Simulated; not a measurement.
A series of calculations on NiO

## 1. Relaxation

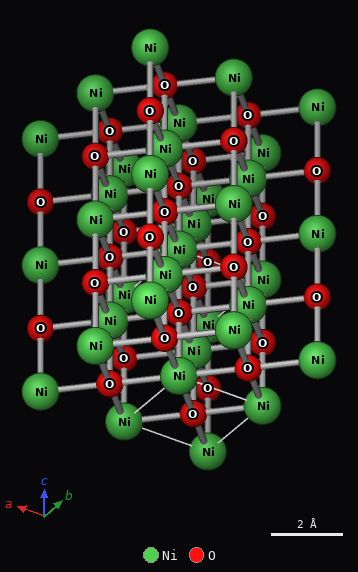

This is the input geometry for a relaxation of a crystal of NiO (set up in I4/mmm). The picture is a ball-and-stick view of the cell of the calculation, repeated 2 × 2 × 2 with one cell outlined, seen from a free direction.

Case: biaxial strain in the a-b plane of -4.0 %; c and atoms relaxed.

Method: DFT r2SCAN, scalar-relativistic, plane waves, PAW.

Input
```yaml
crystal:
  lattice:
    - [2.0105265571, 2.0105265571, 0.0]
    - [-2.0105265571, 2.0105265571, 0.0]
    - [0.0, 0.0, 4.2891233219]
  atoms:
    - { symbol: Ni, position: [0.0, 0.0, 0.0], spin: 1.84 }
    - { symbol: Ni, position: [0.5, 0.5, 0.5], spin: 1.84 }
    - { symbol: O, position: [0.5, 0.5, 0.0], spin: 0.31 }
    - { symbol: O, position: [0.0, 0.0, 0.5], spin: 0.31 }
basis:
  ecutwfc: 500
kpoints:
  mp_grid: { grid: [10, 10, 8] }
hamiltonian:
  xc: r2scan
scf:
  occupations: { method: gaussian, width: 0.02 }
output:
  forces: true
  stress: true
  eigenvalues: true
  populations: true
magnetization:
  spin_polarized: true
relax:
  adjacent_minimum: "off"
  f_tol: 0.008
  max_steps: 40
  cell: { stress_tol: 0.015, fix: [a, b, gamma] }
```

Command:
```bash
dft run input.yaml --threads 1 --pin off --max-ram 2560MiB --backend cpu --events-out ev --progress --plain --runs-dir out
```

Q: Predict the outcome.

A: The atoms keep their places relative to the cell (all moves are under 0.005 Å). Cell: a = b unchanged at 2.843 Å, c 4.289 → 4.314 Å (+0.6 %). Volume +0.6 %. Near-neighbour distances that change, for instance: Ni1–O4 2.145 → 2.157 Å. The space group stays I4/mmm (No. 139). Over 3 accepted moves (4 points after the start) the energy falls by 0.3 meV per atom. All forces vanish by symmetry, so only the cell relaxes. Pressure: 16.18 GPa at the start and 14.93 GPa at the end. At 1 point the geometry stayed and the basis and grid were re-selected for the new cell (energy shift of 0.1 meV per atom at most each time).

## 2. Relaxation

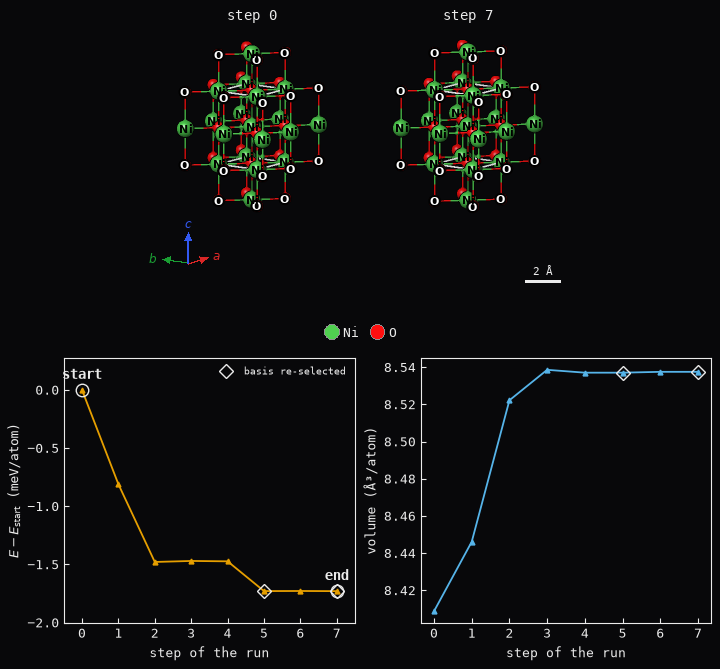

First and last geometry of a relaxation of solid NiO (set up in I4/mmm), with the history of the run. The picture is a ball-and-stick view of the cell of the calculation, seen from a free direction.

Case: biaxial strain in the a-b plane of -6.0 %; c and atoms relaxed.

All numbers below come from an electronic-structure code, DFT r2SCAN, scalar-relativistic, plane waves, PAW. Settings: plane-wave cutoff 500 eV; k-point mesh 10 × 10 × 8; occupations gaussian; smearing width 0.02 eV; collinear spin; cell relaxed at fixed a, b, gamma; force threshold 0.008 eV/Å; at most 40 steps.

Question: Read the history and describe the run.

Answer: It converged. The atoms keep their places relative to the cell (all moves are under 0.005 Å). Cell: a = b unchanged at 2.784 Å, c 4.339 → 4.406 Å (+1.5 %). Volume +1.5 %. Some distances before and after: Ni–O 2.170 → 2.203 Å. The space group stays I4/mmm (No. 139). The energy falls by 1.7 meV per atom in 5 accepted moves (7 points after the start). All forces vanish by symmetry, so only the cell relaxes. The pressure goes from 27.35 to 23.89 GPa. The SCF was repeated twice at an unchanged geometry on a basis and grid sized afresh for the cell, which shifted the energy by 0.3 meV per atom at most. Cost: 4.4 min on 1 thread of Oxide Virtual Turin-like Processor (Zen 5) (shared host), peak memory 0.65 GiB.

## 3. Series

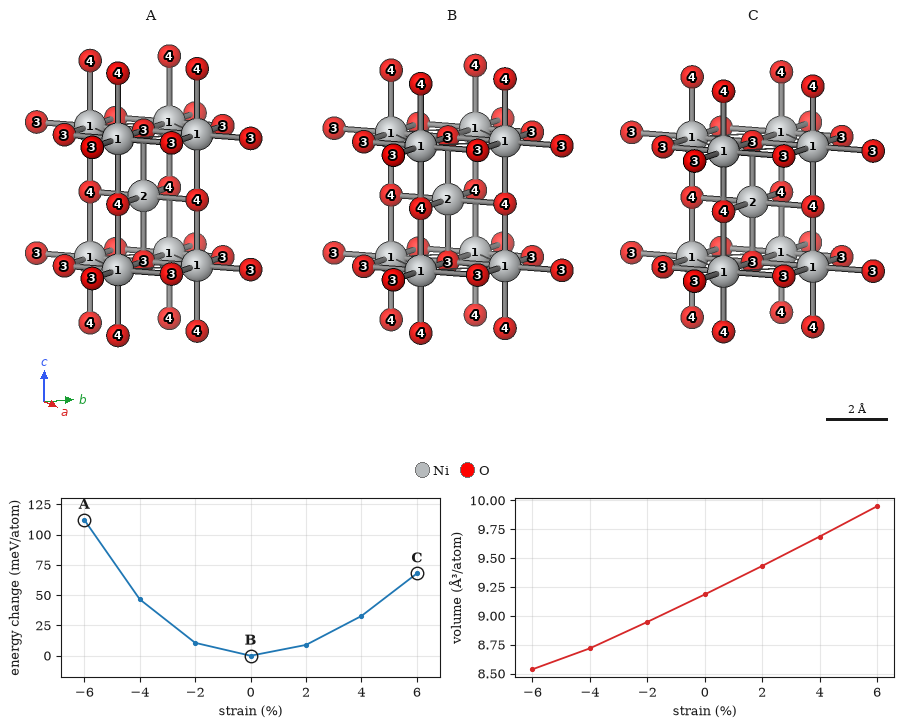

Members of a series of calculations on solid NiO (set up in Fm-3m), marked on the first curve. A ball-and-stick model of the cell of the calculation, seen slightly off an axis.

Computed with an electronic-structure code, DFT r2SCAN, scalar-relativistic, plane waves, PAW. Set-up: plane-wave cutoff 500 eV; k-point mesh 10 × 10 × 8; occupations gaussian; smearing width 0.02 eV; collinear spin.

### Which kind of strain is it, and how does the structure respond?

Biaxial strain in the a–b plane, c and atoms relaxed. A (strain −6.0 %): energy change 112 meV/atom, volume 8.54 Å³ per atom. B (strain 0.0 %): energy change 0.0 meV/atom, volume 9.19 Å³ per atom. C (strain 6.0 %): energy change 67.9 meV/atom, volume 9.95 Å³ per atom. The rest compares A with C. The volume changes by +16.5 %, with a = b 2.784 → 3.139 Å (+12.8 %), c 4.406 → 4.038 Å (−8.4 %). Some distances before and after: Ni–O 1.969 → 2.220 Å, Ni–O 2.203 → 2.019 Å.
